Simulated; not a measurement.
## Single-point calculation of CuO (part 2 of 2)

Continued. System: CuO (4 atoms in the cell). Method: DFT r2SCAN, scalar-relativistic, plane waves, PAW, spin-polarised; cutoff 500 eV, 6×6×4 k-mesh, Gaussian smearing of 0.1 eV, collinear spins. The structure derives from a Materials Project entry. It belongs to a series of runs on one base structure; here: structure listed in a database for this formula (P-1, No. 2).

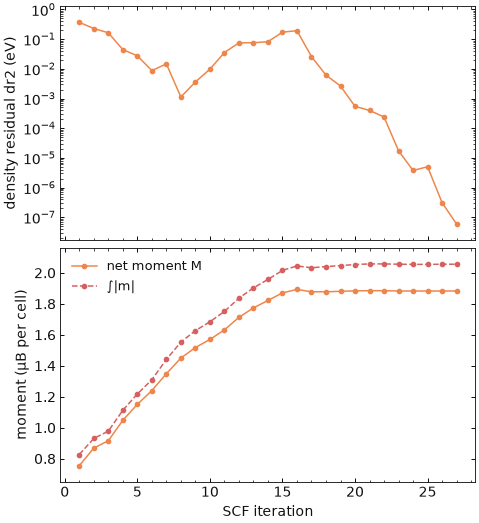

*Convergence of the self-consistent field: density residual dr2 and magnetic moment against the SCF iteration.*

The residual falls unevenly and jumps up by a factor of two or more 5 times on the way down. The net moment goes from 0.8 to 1.9 μB per cell.

```
this state was not tested for a lower state beside it, because the mixer in use, unlike msr1, does not test its closes by its own steps (another_mixer; see scf.mixing.algorithm and scf.lower_state_search)
SCF converged after 27 iterations
Magnetization: 1.8834 μB (25.9417 up, 24.0583 down)
Absolute magnetization: 2.0379 μB (∫|ρ↑−ρ↓|, with the PAW one-centre terms)
Spin contamination: 0.0087 ħ² per cell (⟨S²⟩ above its minimum at these occupations)
Per-site moments (μB) at R_I (Å): [(0.6260832485245178, 0.7983571883277322), (0.62584506904761, 0.7986000271989621), (0.3239905118032221, 0.7983571883277322), (0.323990511803222, 0.7983571883277323)]
Free energy (F): -14397.410580 eV
Harris-Foulkes:  -14397.410580 eV  (|F-HF|=3.32e-8)
Internal energy: -14397.407614 eV  (E = F + TS)
E sigma→0 (E₀):  -14397.409097 eV
Entropy (-TS):   -0.002967 eV (-0.742 meV/atom)
Fermi energy:    11.169899 eV
--- Per-component energies (eV) ---
  E_band       = -976.891129
  E_kinetic    = 943.494886
  E_local      = -10033.061219  (includes V_loc(G=0)·N_el)
  E_nonlocal   = 879.697298
  E_hartree    = 4347.046326
  E_xc         = -311.994689
  E_vxc        = -455.971794  (∫ρ·V_xc dr)
  E_paw        = -3666.228285  (= ΣΔE_a)
  E_vpaw       = -1035.583474  (= ΣTr[D̂ρ^β])
  E_aug_tail   = 0.002362  (compensation charges beyond the density's cutoff)
  E_vtau       = 30.421208  (kinetic-family band-sum trace: ∫τ·v_τ [+ j·A + Jᵃ·Aᵃ] dr)
  E_ewald      = -6555.698196
  E_core_change = -0.666098  (= ΣΔE_core)
  E_smearing   = -0.002967  (= −TS)
  E_closure    = -0.000000  (closes the sum)
  Σ components = -14397.410580   (vs F -14397.410580, Δ=0.00e0)
--- Forces (eV/Å), atoms counted from 1 ---
  atom   1  Cu     0.00000000     0.00000000     0.00000000
  atom   2  Cu     0.00000000     0.00000000     0.00000000
  atom   3  O     -0.00322174     0.00472651    -0.01462015
  atom   4  O      0.00322174    -0.00472651     0.01462015
  max |Σ_I F_I| component: 0.00e0 eV/Å
--- Stress (GPa, compression-positive) ---
        0.522707      -0.054020      -0.024241
       -0.054017       0.441379      -0.009698
       -0.024233      -0.009691      -0.594898
  P = ⅓ Tr σ = 0.1231 GPa (1.231 kbar)
--- Band table (eV; the first three rows and the last of 152) ---
  k-point 0 ↑: bands = ["-106.4110", "-106.4104", "-62.5153", "-62.5145", "-62.4877", "-62.4819", "-61.6096", "-61.6094", "-10.0293", "-8.7677", "2.4872", "4.7245", "4.7505", "6.7813", "7.1018", "7.3901", "7.4504", "7.4568", "7.8654", "7.8746", "8.0162", "8.0938", "8.1492", "8.5386", "11.0571", "11.0905", "12.7983", "17.8221", "18.8475", "25.3572", "26.6087", "26.6312"]
  k-point 1 ↑: bands = ["-106.4110", "-106.4104", "-62.5153", "-62.5145", "-62.4869", "-62.4828", "-61.6096", "-61.6094", "-9.8705", "-8.9847", "3.0736", "4.7484", "4.7677", "6.3243", "6.9701", "6.9969", "7.0026", "7.1051", "8.0275", "8.0823", "8.1474", "8.4271", "8.5299", "8.5438", "10.7828", "10.8119", "13.5514", "16.4482", "20.6922", "25.5488", "25.7975", "26.9221"]
  k-point 2 ↑: bands = ["-106.4110", "-106.4105", "-62.5153", "-62.5145", "-62.4851", "-62.4845", "-61.6096", "-61.6094", "-9.4575", "-9.4543", "4.5707", "4.5759", "4.7773", "4.7827", "6.7687", "6.7690", "7.0610", "7.0612", "8.0546", "8.0551", "8.2311", "8.2331", "9.0916", "9.0948", "10.4010", "10.4077", "14.9433", "14.9473", "23.3336", "23.3394", "26.1478", "26.1479"]
  k-point 75 ↓: bands = ["-105.2413", "-105.2412", "-61.1788", "-61.1786", "-61.0604", "-61.0603", "-61.0220", "-61.0219", "-7.9194", "-7.9178", "5.3044", "5.3082", "5.3952", "5.3978", "6.0182", "6.0216", "8.0347", "8.0347", "8.3783", "8.3799", "9.2196", "9.2232", "9.8543", "9.8552", "11.8780", "11.8823", "15.4155", "15.4157", "22.9135", "22.9262", "23.4182", "23.4271"]
--- Löwdin populations: 4 sites ---
  site symbol       q [e]    m [muB]
     0     Cu     17.9036     0.5302
     1     Cu     17.9041     0.5300
     2      O      6.9766     0.4074
     3      O      6.9766     0.4074
  spilling = 0.004781 (of n_electrons = 50.000000)
```

File populations.tsv:
```
# site	symbol	l	j	q_up	q_dn
# orbitals = lowdin
# n_electrons = 50.000000
# spilling = 0.004781
0	Cu	0_3S	-	0.998577	0.998542
0	Cu	0_4S	-	0.278284	0.303740
0	Cu	1_3P	-	2.999224	2.999104
0	Cu	2_3D	-	4.940821	4.385309
1	Cu	0_3S	-	0.998579	0.998545
1	Cu	0_4S	-	0.278323	0.303778
1	Cu	1_3P	-	2.999225	2.999105
1	Cu	2_3D	-	4.940958	4.385634
2	O	0_2S	-	0.933413	0.899560
2	O	1_2P	-	2.758576	2.385050
3	O	0_2S	-	0.933413	0.899560
3	O	1_2P	-	2.758576	2.385050
```

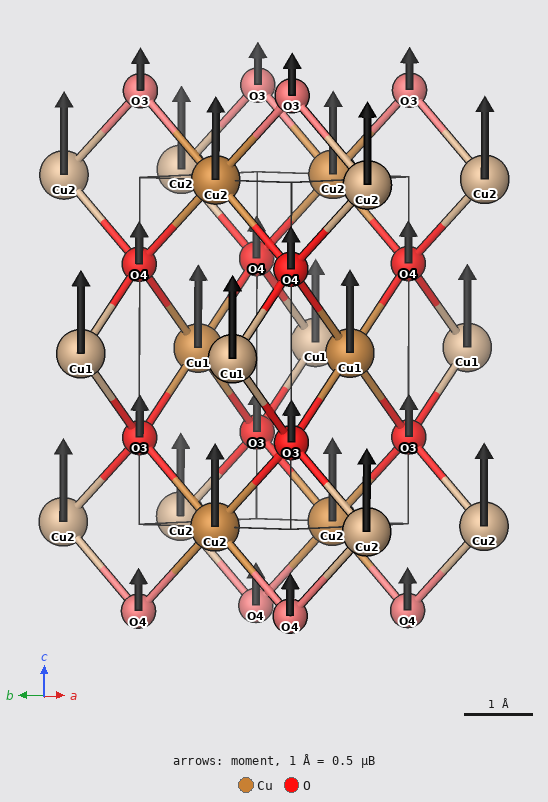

*Magnetic moments of the sites as black arrows (ball-and-stick view of the cell of the calculation, seen at an oblique angle; neighbours outside the cell are drawn fainter; atoms are numbered from 1 in the order of the input); small moments hardly show. The run is collinear, so the axis drawn is arbitrary.*

Site moments: Cu1, Cu2 (0.63 μB); O3, O4 (0.32 μB). They are counted near the atoms and needn't add up to the moment of the cell.

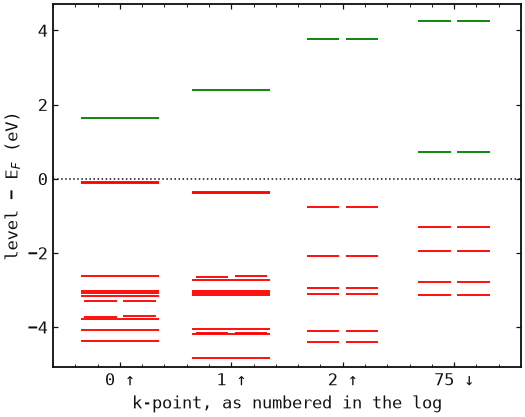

*Kohn–Sham levels near the Fermi level (dotted) at the few k-points that the log prints; levels within 0.02 eV of each other stand side by side.*

The system is metallic on the full mesh.

This output came from the following input.

The input:
```yaml
crystal:
  lattice:
    - [2.8795009639, 0.0, 0.0]
    - [0.039072758, 2.8792794796, 0.0]
    - [0.0174953863, 0.0172449008, 5.1763391994]
  atoms:
    - { symbol: Cu, position: [0.5, 0.0, 0.5], spin: 1.0 }
    - { symbol: Cu, position: [0.0, 0.5, 0.0], spin: 1.0 }
    - { symbol: O, position: [0.00157603, 0.99832822, 0.2501129] }
    - { symbol: O, position: [0.99842397, 0.00167178, 0.7498871] }
basis:
  ecutwfc: 500
kpoints:
  mp_grid: { grid: [6, 6, 4] }
hamiltonian:
  xc: r2scan
scf:
  occupations: { method: gaussian, width: 0.1 }
  lower_state_search: "off"
output:
  forces: true
  stress: true
  eigenvalues: true
  populations: true
magnetization:
  spin_polarized: true
```

Run as:
```bash
dft run input.yaml --threads 1 --pin off --max-ram 3072MiB --backend cpu --events-out ev --progress --plain --runs-dir out
```

Summary:

| quantity | value |
| --- | --- |
| outcome | converged |
| space group (tolerance 0.01 Å) | C2/c (15) |
| electrons treated | 50 |
| free energy | −14397.4106 eV |
| Fermi energy | 11.170 eV |
| gap on the k-point mesh | none (metallic) |
| net moment of the cell | 1.88 μB |
| integrated absolute moment | 2.04 μB |
| pressure | 0.12 GPa |
| largest force (length of the vector) | 0.016 eV/Å |
| hardware | 1 thread of Arm Neoverse V2, 24 GiB of memory available, shared host |
| wall time | 70 s |
| peak memory | 0.54 GiB |

Remarks:

The electronic state found may not be the lowest one. The program warns: no lower state was ruled out.
